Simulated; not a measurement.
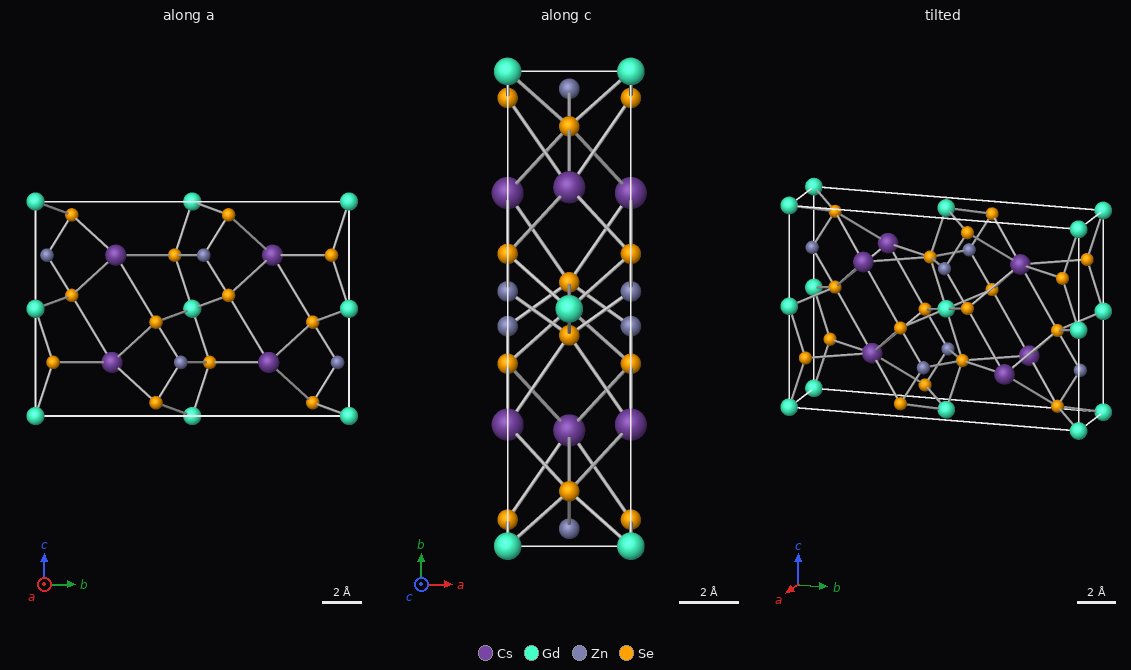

Drawn in the ball-and-stick manner and seen along the a axis, along the c axis and slightly off an axis. The wireframe shows the conventional unit cell.

**What is the formula unit?**

CsGdZnSe₃. The cell holds 4 Cs, 4 Gd, 4 Zn, 12 Se, counting shared atoms by their share.

**What are the crystal system and the lattice centring?**

Base-centred orthorhombic.

**What extended units do the bonds make?**

With all bonds counted the structure is a three-dimensional framework. Leaving out the bonds to Cs, what remains is GdZnSe3 layers parallel to (010).

The initial geometry was a structure based on an entry of the Crystallography Open Database. The geometry was optimised with DFT PBE, scalar-relativistic, plane waves, PAW.

Timing: the PBE cell relaxation behind this (12 atoms in its input) took 6.9 min of wall time on 8 threads of Arm Neoverse V1, with a peak memory of 3.6 GiB. The host was shared, so the time is rough. The program was a development build.
